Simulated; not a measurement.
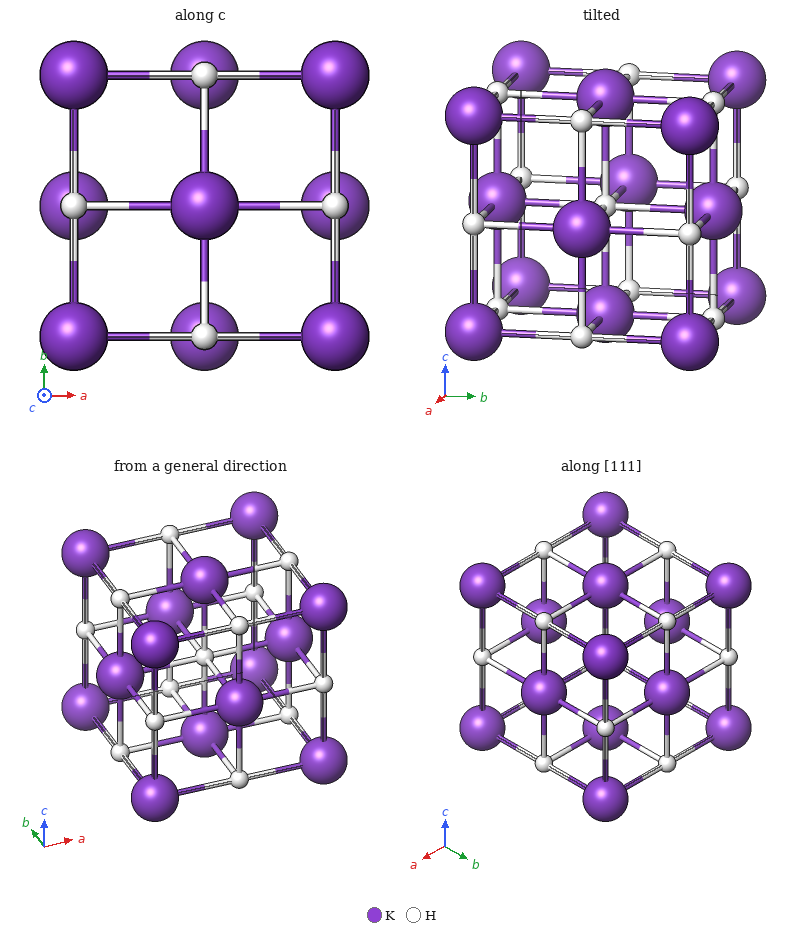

An orthographic ball-and-stick view of the structure, along the c axis, slightly off an axis, from a general direction and along [111]. The wireframe shows the conventional unit cell.

Cell constants: a = 5.652 Å, b = 5.652 Å, c = 5.652 Å, α = 90.00°, β = 90.00°, γ = 90.00°.

What is the chemical formula?

Answer. KH. The cell holds 4 K, 4 H, counting shared atoms by their share.

What is the Hermann-Mauguin symbol of the space group?

Answer. Fm-3m (No. 225), with K on 4a and H on 4b.

To which structure type does it belong?

Answer. Rock salt (NaCl type).

Origin of the cell: a structure as deposited in the Crystallography Open Database. The cell was then strained or its atoms displaced on purpose. The program was used for an electronic-structure calculation on it.

Timing: the run behind this (2 atoms in its input) took 0.81 s on one thread of Intel Xeon 6975P-C (Granite Rapids), with a peak memory of 0.34 GiB. The host was shared, and the program was a development build.
